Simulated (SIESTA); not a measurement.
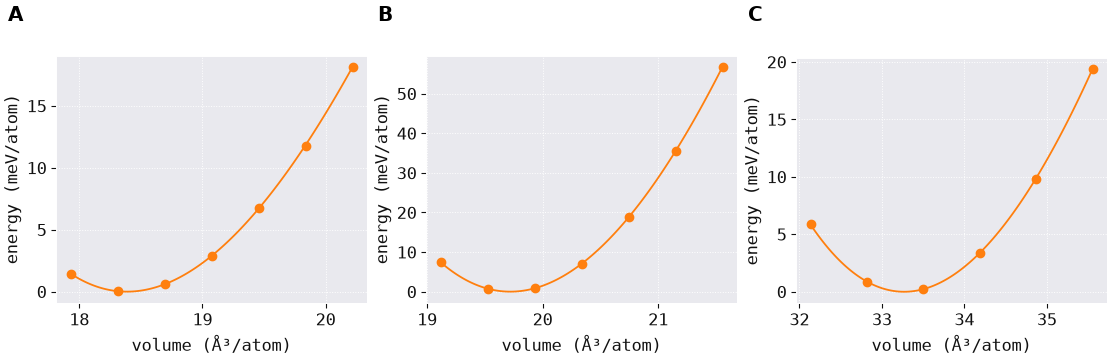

Each panel shows the energy against volume for one of these solids: Hf₃Ge, I4/mmm (No. 139); KF, Fm-3m (No. 225); TlBiTe₂, R-3m (No. 166).

Calculation (SIESTA 5.4.2): DFT in numerical atomic orbitals with pseudopotentials, no spin polarisation; energies at scaled volumes of the given cell, shape and fractions fixed, counted from the fit's minimum, third-order Birch-Murnaghan fit. Level: PBEsol.

Question: Match the panels to the solids.

Answer: A is KF (energy from 0.03 meV/atom to 18.15 meV/atom, V0 18.39 Å³/atom, B0 38.9 GPa); B is Hf₃Ge (energy from 0.78 meV/atom to 56.77 meV/atom, V0 19.72 Å³/atom, B0 123 GPa); C is TlBiTe₂ (energy from 0.23 meV/atom to 19.37 meV/atom, V0 33.27 Å³/atom, B0 45.2 GPa).

For Hf₃Ge, limits of the calculation: mulliken charges of long orbitals; short basis over semicore shells; the atomic fractions, and in a volume scan the shape, are frozen while scaling, which makes layered, chain and framework solids too stiff.

For KF, limits of the calculation: mulliken charges of long orbitals.

For TlBiTe₂, limits of the calculation: mulliken charges of long orbitals; spin-orbit coupling left out, heavy elements; the atomic fractions, and in a volume scan the shape, are frozen while scaling, which makes layered, chain and framework solids too stiff.

Run times: 3 timed runs behind this (PBEsol equation of state; inputs of 2 to 4 atoms) took 6.8 to 37 min of wall time each, on one thread of various AMD EPYC and Intel Xeon processors. The hosts were shared with other jobs, which can slow a run.
